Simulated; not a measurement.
```yaml
crystal:
  lattice:
    - [4.92996, 0.00000, 0.00000]
    - [-2.46498, 4.26947, 0.00000]
    - [0.00000, 0.00000, 25.73843]
  atoms:
    - { symbol: C, position: [0.00000, 0.00000, 0.33025] }
    - { symbol: C, position: [0.00000, 0.50000, 0.33025] }
    - { symbol: C, position: [0.50000, 0.00000, 0.33025] }
    - { symbol: C, position: [0.50000, 0.50000, 0.33025] }
    - { symbol: C, position: [0.16667, 0.33333, 0.33025] }
    - { symbol: C, position: [0.16667, 0.83333, 0.33025] }
    - { symbol: C, position: [0.66667, 0.33333, 0.33025] }
    - { symbol: C, position: [0.66667, 0.83333, 0.33025] }
    - { symbol: C, position: [0.00003, 0.00001, 0.46147] }
    - { symbol: C, position: [0.00003, 0.50001, 0.46151] }
    - { symbol: C, position: [0.50003, 0.00001, 0.46147] }
    - { symbol: C, position: [0.50003, 0.50001, 0.46147] }
    - { symbol: C, position: [0.33336, 0.16668, 0.46147] }
    - { symbol: C, position: [0.33338, 0.66669, 0.46149] }
    - { symbol: C, position: [0.83335, 0.16666, 0.46149] }
    - { symbol: C, position: [0.83335, 0.66669, 0.46149] }
    - { symbol: C, position: [0.99964, 0.99982, 0.59251] }
    - { symbol: C, position: [0.99966, 0.49983, 0.59397] }
    - { symbol: C, position: [0.49950, 0.99978, 0.59250] }
    - { symbol: C, position: [0.49950, 0.49972, 0.59250] }
    - { symbol: C, position: [0.16679, 0.33267, 0.59274] }
    - { symbol: C, position: [0.16679, 0.83412, 0.59274] }
    - { symbol: C, position: [0.66525, 0.33262, 0.59281] }
    - { symbol: C, position: [0.66628, 0.83314, 0.59275] }
    - { symbol: Au, position: [0.98332, 0.49166, 0.70404] }
```

Computed without spin polarisation.

Level of theory: DFT PBE+D3(BJ), scalar-relativistic, plane waves, PAW.

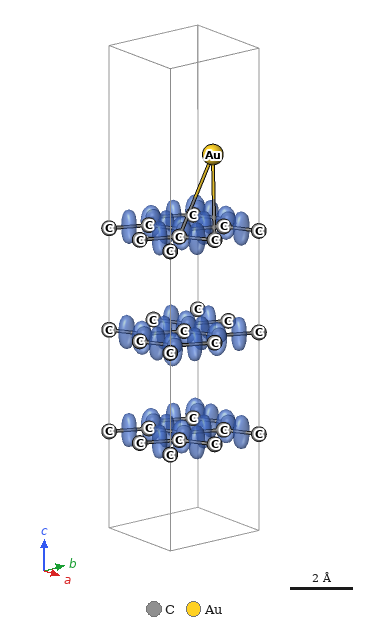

AuC24 (slab). Isosurface of the ELF at 0.85 (blue), seen slightly off an axis. Only the valence region is drawn (cores and ρ < 0.01 e/Å³ removed). Sticks mark near contacts.

In a PAW calculation such maps are meaningful between the atoms, not at the nuclei.

> Describe the localisation domains.

The ELF exceeds this value in 36 regions between bonded C–C atoms, counted in one cell of 25 atoms. Counts are for one cell; the picture repeats the cell along the surface. Profiles from the grid: C–C (1.42 Å): the ELF peaks at about 0.95 between the atoms. Au–C (2.83 Å): the ELF is about 0.15 at the midpoint; no localised pair shows between them.

> Metal or insulator at this level of theory?

It has no gap at the Fermi level at this level of theory.

Timing: the PBE+D3(BJ) relaxation behind this (25 atoms in its input) took 85 s of wall time on 4 threads of Arm Neoverse V2, with a peak memory of 1.4 GiB. Launch command: `dft run input.yaml --threads 4 --pin off --max-ram 10240MiB --backend cpu --events-out ev --progress --plain --runs-dir out`. The host was shared, so the time is rough. The program was a development build.
